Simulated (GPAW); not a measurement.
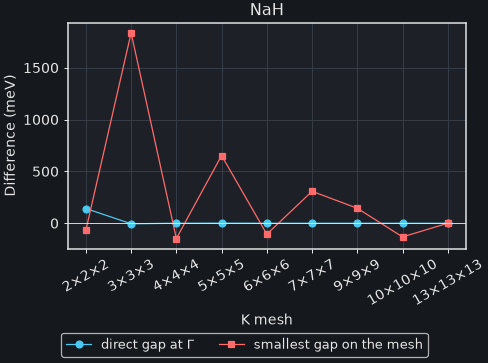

Gaps of rocksalt NaH, space group Fm-3m, 2 atoms in the primitive cell (cubic a = 4.880 Å) as the k mesh is raised, all else fixed. The plot shows differences from the last run. Method: RPBE, the program's PAW data sets (release 1.2.1) made for this functional, no spin polarisation, no spin-orbit coupling, 800 eV cutoff, Fermi-Dirac smearing of 0.05 eV (GPAW).

> How well are these gaps converged with the k mesh?

The direct gap at Γ starts +142 meV from the last run and stays within 10 meV of it from 3×3×3 on. The smallest gap on the mesh also hangs on how near the points fall to the band edges: over the last three meshes it lies between 3.953 and 4.229 eV, so it isn't settled to 10 meV.

| k mesh | direct gap at Γ (eV) | smallest gap on the mesh (eV) |
| --- | --- | --- |
| 2×2×2 | 13.851 | 4.018 |
| 3×3×3 | 13.704 | 5.921 |
| 4×4×4 | 13.709 | 3.937 |
| 5×5×5 | 13.710 | 4.738 |
| 6×6×6 | 13.709 | 3.979 |
| 7×7×7 | 13.709 | 4.393 |
| 9×9×9 | 13.709 | 4.229 |
| 10×10×10 | 13.709 | 3.953 |
| 13×13×13 | 13.709 | 4.085 |

LDA, GGA and most meta-GGA functionals understate gaps.

Timing: 9 timed runs behind this needed 2.4 to 21 s of wall time each (median 5.3 s), on one thread of Arm Neoverse V2. The hosts were shared, so the times are rough.
